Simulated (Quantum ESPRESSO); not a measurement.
**A series of single points on TaN**

System: TaN (P-6m2, 2 atoms in the cell).
Method: Kohn-Sham DFT of a periodic cell, PBE, SSSP 1.3 efficiency PBE, no spin polarisation (Quantum ESPRESSO 7.5).

The 7 runs differ only in the geometry, by an even scaling of the cell at fixed fractional positions. The structure derives from an entry of the Crystallography Open Database.

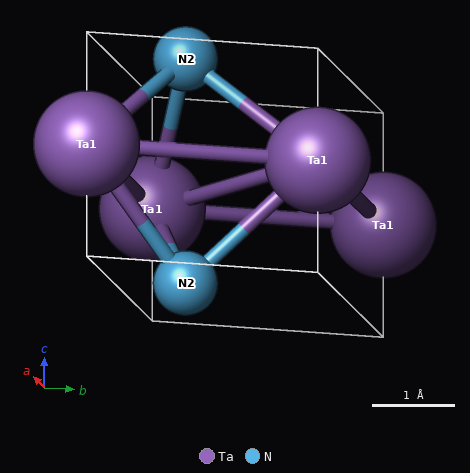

Figure 1. The structure of run 4 (ball-and-stick view of the cell of the calculation, seen at an oblique angle; atoms are numbered from 1 in the order of the input).

## Input of run 4
```
&CONTROL
  calculation = 'scf'
  prefix = 'pwscf'
  outdir = './tmp'
  pseudo_dir = './pseudo'
  tprnfor = .true.
  tstress = .true.
  disk_io = 'nowf'
/
&SYSTEM
  ibrav = 0
  nat = 2
  ntyp = 2
  ecutwfc = 60
  ecutrho = 480
  nbnd = 15
  occupations = 'smearing'
  smearing = 'fd'
  degauss = 0.00367493
/
&ELECTRONS
  conv_thr = 4d-10
  electron_maxstep = 120
  mixing_beta = 0.5
/
ATOMIC_SPECIES
Ta   180.9479 Ta_pbe_v1.uspp.F.UPF
N     14.0070 N.pbe-n-radius_5.UPF
CELL_PARAMETERS angstrom
   2.9380000000    0.0000000000    0.0000000000
  -1.4690000000    2.5443826363    0.0000000000
   0.0000000000    0.0000000000    2.8830000000
ATOMIC_POSITIONS crystal
Ta     0.0000000000    0.0000000000    0.5000000000
N      0.6666666667    0.3333333333    0.0000000000
K_POINTS automatic
10 10 9 0 0 0
```

Command:
```bash
OMP_NUM_THREADS=1 pw.x -in pw.in > pw.out
```

Run 2 differs from it as follows:
```diff
-   2.9380000000    0.0000000000    0.0000000000
-  -1.4690000000    2.5443826363    0.0000000000
-   0.0000000000    0.0000000000    2.8830000000
+   2.8982924298    0.0000000000    0.0000000000
+  -1.4491462149    2.5099948717    0.0000000000
+   0.0000000000    0.0000000000    2.8440357641
```

## Results, with one run withheld

```csv
run,volume per atom (Å³),"free energy per atom, from the lowest run given (meV)",pressure (GPa)
1,10.129,68.60,29.68
2,10.345,?,?
3,10.560,12.77,11.93
4,10.776,1.55,4.37
5,10.991,0.00,−2.43
6,11.207,7.12,−8.55
7,11.422,22.06,−14.05
```

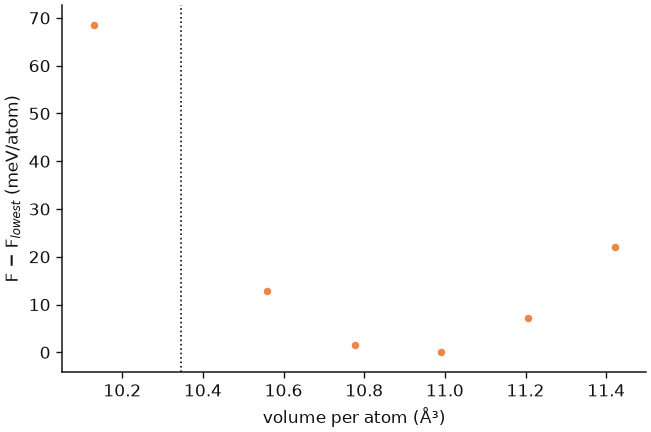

Figure 2. Free energy per atom of the runs given; the dotted line marks run 2.

Estimate the energy of run 2 from the others.

A cubic polynomial in V^(−2/3) (the Birch–Murnaghan form), fitted to the 6 runs given, misses them by at most 0.02 meV per atom. With x = V^(−2/3) − 0.20425 Å⁻², it reads F = 0.23363 + 1358.1 x + 6.3052e+05 x² + 4.9864e+05 x³ (meV per atom). At run 2 it gives 34.66 meV per atom, and the run itself gives 34.72. The slope of the fit gives a pressure −dF/dV of 20.57 GPa there, and the run prints 20.33 GPa. The two needn't agree exactly: the fit is approximate, and the printed stress carries an error of its own. The fit has its minimum at 10.920 Å³ per atom, where V d²F/dV² gives 339 GPa. Cell shape and fractional positions are held, so this is the stiffness under even scaling; the relaxed bulk modulus wasn't computed.

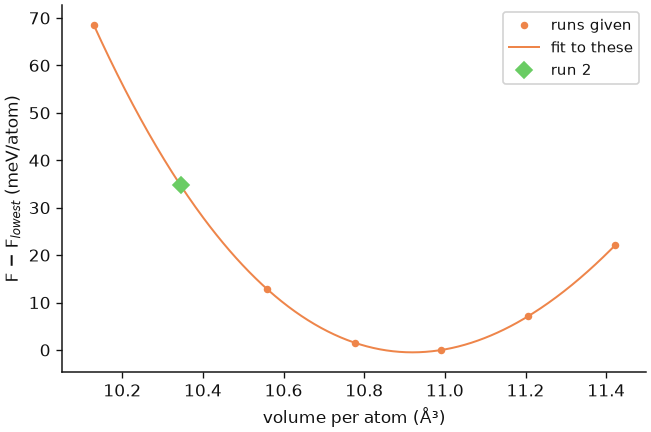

Figure 3. The fit and the withheld run.

## Some lines of the output (run 2)
```
[...]
     unit-cell volume          =     139.6197 (a.u.)^3
     number of k points=    70  Fermi-Dirac smearing, width (Ry)=  0.0037
     total energy              =    -162.08895698 Ry
     total energy              =    -162.20206424 Ry
     total energy              =    -162.23735456 Ry
     total energy              =    -162.23777484 Ry
     total energy              =    -162.23778225 Ry
     total energy              =    -162.23778373 Ry
     total energy              =    -162.23778376 Ry
     the Fermi energy is    21.2317 ev
!    total energy              =    -162.23778376 Ry
     The total energy is F=E-TS. E is the sum of the following terms:
     Computing stress (Cartesian axis) and pressure
          total   stress  (Ry/bohr**3)                   (kbar)     P=      203.35
```

Notes on the run: negative rho. Spin–orbit coupling is left out, which matters for Ta.

Cost: 7 timed runs behind this (PBE single point; inputs of 2 atoms) needed 20 to 21 s of wall time each (median 20 s), on one thread of Arm Neoverse V2. The hosts were shared with other jobs.
